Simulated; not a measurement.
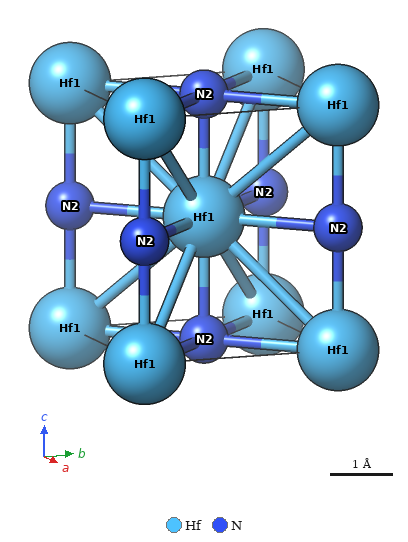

The input geometry of run 1 (ball-and-stick view of the cell 2 times as large as that of the calculation, set on its symmetry axes, seen slightly off an axis; atoms are numbered from 1 in the order of the input). An atom can appear more than once, as a periodic image.

**HfN: a changed input and its effect**

System: HfN (I4/mmm, 2 atoms in the cell).
Method of run 1: DFT PBEsol, scalar-relativistic, plane waves, PAW, no spin polarisation.

The structure derives from an entry of the Crystallography Open Database. Text and figures count atoms from 1; the logs count them from 0 in places.

**The input, run 1**
```yaml
crystal:
  lattice:
    - [0.0, 2.3847521867, 2.0270393587]
    - [2.3847521867, 0.0, 2.0270393587]
    - [2.3847521867, 2.3847521867, 0.0]
  atoms:
    - { symbol: Hf, position: [0.0, 0.0, 0.0] }
    - { symbol: "N", position: [0.5, 0.5, 0.5] }
basis:
  ecutwfc: 420
kpoints:
  mp_grid: { grid: [20, 20, 20] }
hamiltonian:
  xc: pbesol
scf:
  occupations: { method: gaussian, width: 0.15 }
output:
  forces: true
  stress: true
  eigenvalues: true
```

Launched with:
```bash
dft run input.yaml --threads 1 --pin off --max-ram 2560MiB --backend cpu --events-out ev --progress --plain --runs-dir out
```

Hardware: 1 thread of Arm Neoverse V1, 24 GiB of memory available, shared host.

**Output, shortened to warnings, some set-up lines, iterations and results (run 1)**
```
Basis set: ecut = 420 eV, 467 PW (Γ), exchange–correlation on 48×48×48 points (8 copies of the dense FFT grid, shifted against one another)
Symmetry: 16 space group operations
k-points: 641 of 8000
Initial density: superposition of atomic densities (neutral atoms: chi_scale 0, normalization atom), corrected by the library's trained network
[...]
SCF iter   1: F=—  HF=-15979.493721 eV  |F-HF|=—  |Δ(HF+E_count)|=         —  Δρ=9.83e-3  dr2=2.05e-2  ethr=1.77e-3  ⟨swp⟩=4.7  Hψ=50158  notcnv=0
SCF iter   2: F=—  HF=-15979.488978 eV  |F-HF|=—  |Δ(HF+E_count)|=   4.74e-3  Δρ=2.68e-3  dr2=1.18e-3  ethr=6.61e-5  ⟨swp⟩=1.4  Hψ=18340  notcnv=0
SCF iter   3: F=—  HF=-15979.488913 eV  |F-HF|=—  |Δ(HF+E_count)|=   6.57e-5  Δρ=9.24e-4  dr2=8.36e-5  ethr=3.82e-6  ⟨swp⟩=2.0  Hψ=17232  notcnv=0
SCF iter   4: F=—  HF=-15979.488928 eV  |F-HF|=—  |Δ(HF+E_count)|=   1.54e-5  Δρ=1.21e-4  dr2=2.66e-6  ethr=2.70e-7  ⟨swp⟩=2.7  Hψ=21931  notcnv=0
SCF iter   5: F=—  HF=-15979.488928 eV  |F-HF|=—  |Δ(HF+E_count)|=   1.09e-7  Δρ=6.19e-5  dr2=5.91e-7  ethr=8.57e-9  ⟨swp⟩=2.0  Hψ=22766  notcnv=0
SCF iter   6: F=-15979.488928 eV  HF=-15979.488928 eV  |F-HF|=1.01e-8  |Δ(HF+E_count)|=   3.56e-7  Δρ=2.19e-5  dr2=6.62e-8  ethr=3.23e-10  ⟨swp⟩=4.5  Hψ=60226  notcnv=0
SCF 1 converged in 6 iterations: F = -15979.488928 eV  dr2 = 6.62e-8
SCF converged after 6 iterations
Free energy (F): -15979.488928 eV
Harris-Foulkes:  -15979.488928 eV  (|F-HF|=1.01e-8)
Internal energy: -15979.481915 eV  (E = F + TS)
E sigma→0 (E₀):  -15979.485421 eV
Entropy (-TS):   -0.007013 eV (-3.506 meV/atom)
Fermi energy:    23.751863 eV
--- Per-component energies (eV) ---
  E_band       = 180.274092
  E_kinetic    = 560.527353
  E_local      = -4772.368189  (includes V_loc(G=0)·N_el)
  E_nonlocal   = -1191.712938
  E_hartree    = 2265.178953
  E_xc         = -359.681425
  E_vxc        = -345.368004  (∫ρ·V_xc dr)
  E_paw        = -6930.723732  (= ΣΔE_a)
  E_vpaw       = 1398.834991  (= ΣTr[D̂ρ^β])
  E_aug_tail   = 0.000091  (compensation charges beyond the density's cutoff)
  E_ewald      = -5551.981220
  E_core_change = 1.279190  (= ΣΔE_core)
  E_smearing   = -0.007013  (= −TS)
  E_closure    = -0.000000  (closes the sum)
  Σ components = -15979.488928   (vs F -15979.488928, Δ=0.00e0)
--- Forces (eV/Å), atoms counted from 1 ---
  atom   1  Hf    -0.00000000     0.00000000    -0.00000000
  atom   2  N      0.00000000     0.00000000    -0.00000000
  max |Σ_I F_I| component: 3.16e-30 eV/Å
--- Stress (GPa, compression-positive) ---
      -20.163135       0.000000       0.000000
        0.000000     -20.163135       0.000000
        0.000000       0.000000      87.271241
  P = ⅓ Tr σ = 15.6483 GPa (156.483 kbar)
```

For run 2 the input was changed thus:
```diff
-    - [0.0, 2.3847521867, 2.0270393587]
-    - [2.3847521867, 0.0, 2.0270393587]
-    - [2.3847521867, 2.3847521867, 0.0]
+    - [0.0, 2.4540572876, 1.9141646843]
+    - [2.4540572876, 0.0, 1.9141646843]
+    - [2.4540572876, 2.4540572876, 0.0]
```

How does run 2 compare with run 1?

With the same functional and potentials, run 2 lies 606.4 meV per atom higher. The pressure goes from 15.65 to 43.07 GPa. The number of SCF iterations is the same. The plane waves at Γ go from 467 to 471.

**Output, shortened to warnings, some set-up lines, iterations and results (run 2)**
```
Basis set: ecut = 420 eV, 471 PW (Γ), exchange–correlation on 48×48×48 points (8 copies of the dense FFT grid, shifted against one another)
Symmetry: 16 space group operations
k-points: 641 of 8000
Initial density: superposition of atomic densities (neutral atoms: chi_scale 0, normalization atom), corrected by the library's trained network
[...]
SCF iter   1: F=—  HF=-15978.282432 eV  |F-HF|=—  |Δ(HF+E_count)|=         —  Δρ=1.24e-2  dr2=3.51e-2  ethr=1.77e-3  ⟨swp⟩=4.6  Hψ=50690  notcnv=0
SCF iter   2: F=—  HF=-15978.275696 eV  |F-HF|=—  |Δ(HF+E_count)|=   6.74e-3  Δρ=3.26e-3  dr2=1.83e-3  ethr=1.13e-4  ⟨swp⟩=1.3  Hψ=18158  notcnv=0
SCF iter   3: F=—  HF=-15978.276007 eV  |F-HF|=—  |Δ(HF+E_count)|=   3.11e-4  Δρ=1.30e-3  dr2=1.75e-4  ethr=5.91e-6  ⟨swp⟩=2.4  Hψ=19957  notcnv=0
SCF iter   4: F=—  HF=-15978.276139 eV  |F-HF|=—  |Δ(HF+E_count)|=   1.32e-4  Δρ=4.28e-4  dr2=2.41e-5  ethr=5.66e-7  ⟨swp⟩=2.0  Hψ=22529  notcnv=0
SCF iter   5: F=—  HF=-15978.276104 eV  |F-HF|=—  |Δ(HF+E_count)|=   3.48e-5  Δρ=1.48e-4  dr2=2.66e-6  ethr=7.76e-8  ⟨swp⟩=2.2  Hψ=22766  notcnv=0
SCF iter   6: F=-15978.276105 eV  HF=-15978.276105 eV  |F-HF|=2.73e-8  |Δ(HF+E_count)|=   7.98e-7  Δρ=2.59e-5  dr2=9.50e-8  ethr=3.23e-10  ⟨swp⟩=4.5  Hψ=60606  notcnv=0
SCF 1 converged in 6 iterations: F = -15978.276105 eV  dr2 = 9.50e-8
SCF converged after 6 iterations
Free energy (F): -15978.276105 eV
Harris-Foulkes:  -15978.276105 eV  (|F-HF|=2.73e-8)
Internal energy: -15978.268417 eV  (E = F + TS)
E sigma→0 (E₀):  -15978.272261 eV
Entropy (-TS):   -0.007688 eV (-3.844 meV/atom)
Fermi energy:    23.688765 eV
--- Per-component energies (eV) ---
  E_band       = 182.170454
  E_kinetic    = 566.068732
  E_local      = -4834.342670  (includes V_loc(G=0)·N_el)
  E_nonlocal   = -1190.181916
  E_hartree    = 2296.211928
  E_xc         = -360.948546
  E_vxc        = -346.967668  (∫ρ·V_xc dr)
  E_paw        = -6932.528124  (= ΣΔE_a)
  E_vpaw       = 1395.157047  (= ΣTr[D̂ρ^β])
  E_aug_tail   = 0.000094  (compensation charges beyond the density's cutoff)
  E_ewald      = -5523.827104
  E_core_change = 1.279190  (= ΣΔE_core)
  E_smearing   = -0.007688  (= −TS)
  E_closure    = 0.000000  (closes the sum)
  Σ components = -15978.276105   (vs F -15978.276105, Δ=0.00e0)
--- Forces (eV/Å), atoms counted from 1 ---
  atom   1  Hf    -0.00000000     0.00000000    -0.00000000
  atom   2  N      0.00000000     0.00000000     0.00000000
  max |Σ_I F_I| component: 9.47e-30 eV/Å
--- Stress (GPa, compression-positive) ---
      -20.271966       0.000000       0.000000
        0.000000     -20.271966       0.000000
        0.000000       0.000000     169.744395
  P = ⅓ Tr σ = 43.0668 GPa (430.668 kbar)
```

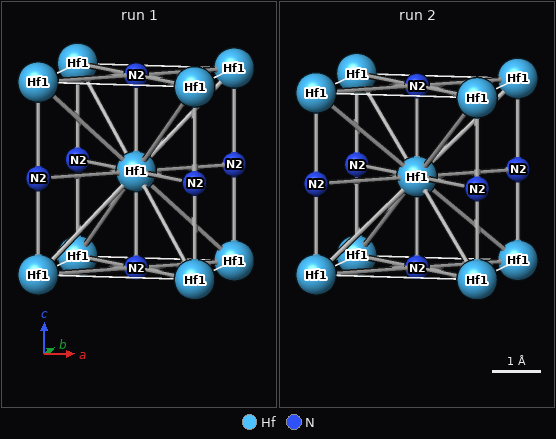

The two input geometries at one scale (ball-and-stick view of the cell 2 times as large as that of the calculation, set on its symmetry axes, seen slightly off an axis). The atoms keep their places relative to the cell (all moves are under 0.005 Å). The drawn cell changes at constant volume: a = b 3.373 → 3.471 Å (+2.9 %), c 4.054 → 3.828 Å (−5.6 %). Among the contacts that change: Hf1–N2 2.027 → 1.914 Å, Hf1–Hf1 3.130 → 3.112 Å.

**The two runs side by side**

```csv
quantity,run 1,run 2
outcome,converged,converged
free energy per atom (eV),−7989.7445,−7989.1381
"energy per atom, smearing taken to zero (eV)",−7989.7427,−7989.1361
gap on the mesh (eV),0.00,0.00
pressure (GPa),15.65,43.07
largest force (eV/Å),0.000,0.000
SCF iterations,6,6
irreducible k-points,641,641
plane waves at Γ,467,471
wall time (shared host),14 s,15 s
```

For both runs: Spin–orbit coupling is left out, which matters for Hf. The cell holds an odd number of electrons but the run has no spin polarisation.
